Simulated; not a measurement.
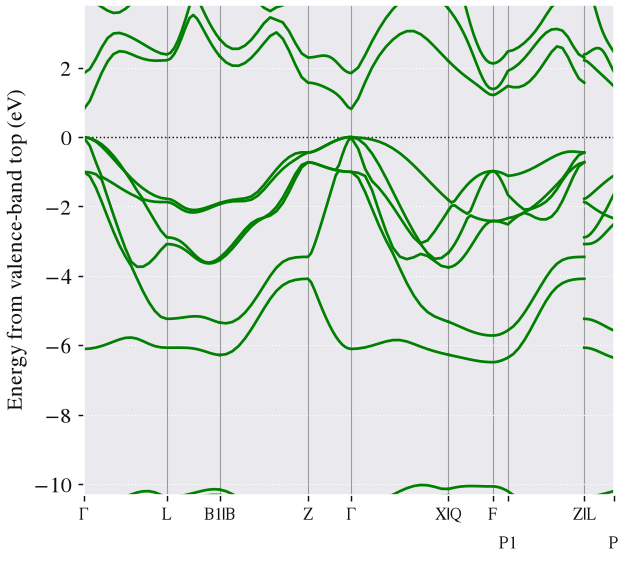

Band structure. Energies are counted from the top of the valence band.

System: AlGaAs₂, space group R3m (No. 160), 4 atoms in the primitive cell.

Space group R3m:H (No. 160). a = 4.011 Å, b = 4.011 Å, c = 19.638 Å, α = 90.00°, β = 90.00°, γ = 120.00°
| atom | site | symmetry | x | y | z |
| --- | --- | --- | --- | --- | --- |
| As | 3a | 3m | 0.3333 | 0.6667 | 0.2919 |
| As | 3a | 3m | 0.0000 | 0.0000 | 0.1248 |
| Ga | 3a | 3m | 0.3333 | 0.6667 | 0.1668 |
| Al | 3a | 3m | 0.6667 | 0.3333 | 0.3331 |

Computed with an electronic-structure code: PBEsol, built-in PAW, no spin polarisation, no spin-orbit coupling, 8×8×8 k mesh, 420 eV cutoff.

> Is there a gap? Give its size, its kind and where the band edges lie.

The bands leave a gap. The gap along this path is 0.81 eV and direct: both edges lie at Γ.

> How many bands meet at the valence-band top?

Two bands meet at the valence-band top at Γ: it is doubly degenerate (spin aside). The next level lies only 0.02 eV lower.

Spin-orbit coupling is left out, which matters for As. The PAW data sets were made with another functional. LDA, GGA and most meta-GGA functionals understate gaps. The cell comes from a database of computed structures, and whether it is the stable form of this composition wasn't checked. In reduced coordinates of the cell that was run, L is (0.5, 0, 0), B1 is (0.5, 0.188, −0.188), B is (0.812, 0.5, 0.188), Z is (0.5, 0.5, 0.5), X is (0.344, 0, −0.344), Q is (0.656, 0.344, 0), F is (0.5, 0.5, 0), P1 is (0.656, 0.656, 0.188) and P is (0.812, 0.344, 0.344).

Cost: the PBEsol band structure behind this (4 atoms in its input) took 22 s on 2 threads of Arm Neoverse V2, with a peak memory of 0.47 GiB. Launch command: `dft run input.yaml --threads 2 --pin off --max-ram 5632MiB --backend cpu --events-out ev --progress --plain --runs-dir out`. The host was shared, so the time is rough. The program was a development build.
